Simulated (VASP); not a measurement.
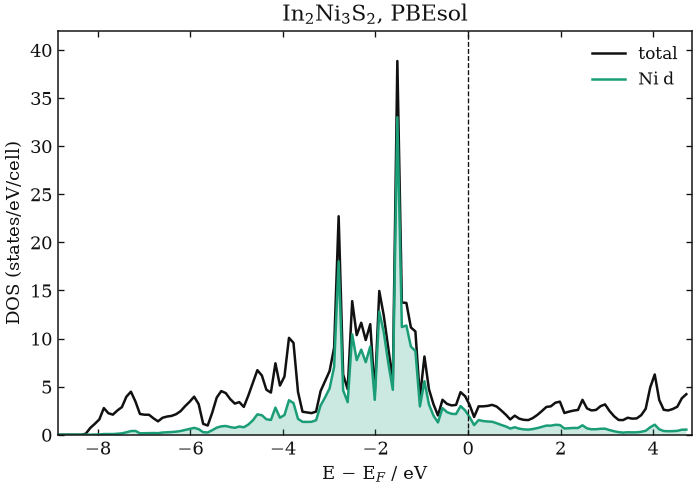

Density of states. Energies are counted from the Fermi level. The partial curves are projected inside the PAW spheres; the rest of the total lies in parts that aren't drawn and between the spheres.

The VASP input:

POSCAR:
```
In2Ni3S2                                
1.0
    2.6592504539      1.5353189654      4.4678111229
   -2.6592504539      1.5353189654      4.4678111229
   -0.0000000000     -3.0706379309      4.4678111229
  In              Ni              S             
     2     3     2
Direct
     0.5000000000000000    0.5000000000000000    0.5000000000000000
     0.0000000000000000    0.0000000000000000    0.0000000000000000
     0.5000000000000000    0.0000000000000000    0.0000000000000000
     0.0000000000000000    0.5000000000000000    0.0000000000000000
     0.0000000000000000    0.0000000000000000    0.5000000000000000
     0.7214703067452686    0.7214703067452686    0.7214703067452686
     0.2785296932547315    0.2785296932547315    0.2785296932547315
```

INCAR.step1:
```
SYSTEM = In2Ni3S2
ALGO = Normal ; EDIFF = 1E-6
ENCUT = 520 ; GGA = PS
ISIF = 2 ; ISMEAR = 1
KPAR = 4 ; LASPH = .True.
LCHARG = .True. ; LMAXMIX = 4
LREAL = .False. ; LWAVE = .False.
NBANDS = 43 ; NELM = 80
PREC = Accurate ; SIGMA = 0.1
```

KPOINTS.step1:
```
k-points
0
Gamma
  8 8 8
  0 0 0
```

INCAR.step2:
```
SYSTEM = In2Ni3S2
ALGO = Normal ; EDIFF = 1E-6
ENCUT = 520 ; GGA = PS
ICHARG = 11 ; ISIF = 2
ISMEAR = -5 ; KPAR = 4
LASPH = .True. ; LCHARG = .False.
LMAXMIX = 4 ; LORBIT = 10
LREAL = .False. ; LWAVE = .False.
NBANDS = 43 ; NEDOS = 1001
NELM = 80 ; PREC = Accurate
SIGMA = 0.1
```

KPOINTS.step2:
```
k-points
0
Gamma
  12 12 12
  0 0 0
```

System: In₂Ni₃S₂, space group R-3m (No. 166), 7 atoms in the primitive cell.

Computed with VASP 6.6.1: PBEsol, VASP PAW PBE potentials, release 64 (In_d, Ni, S), no spin polarisation, no spin-orbit coupling, 8×8×8 k mesh in the self-consistent step, 520 eV cutoff, Methfessel-Paxton smearing of 0.1 eV.

Metal or insulator, and how many states lie at the Fermi level?

Answer. It is a metal. The density of states is about 3.4 per eV and cell at the Fermi level (mean within 0.1 eV) and changes fast nearby: within 0.3 eV it runs from 1.8 to 4.4 per eV and cell.

Where is the tallest peak in the window, and which states make it?

Answer. The tallest peak in the window is at −1.5 eV; by projected weight it is Ni d almost alone (inside the spheres).

What carries the states at the Fermi level?

Answer. By projected weight, the states within 0.3 eV of the Fermi level are Ni d (73 %).

The density of states was taken on a 12×12×12 mesh with the tetrahedron method. The PAW data sets were made with another functional. The run has no spin polarisation, though such a crystal can be magnetic. Spin-orbit coupling is left out, which matters for In. The cell was derived from a database entry in an earlier step, so it needn't be the measured one.

The VASP run behind this (7 atoms in its input) needed 5.7 min of wall time on 4 MPI ranks of Intel Xeon Platinum 8488C (Sapphire Rapids). Command: `mpirun -np 4 vasp_std > vasp.out`. The host was shared, so the time is rough.
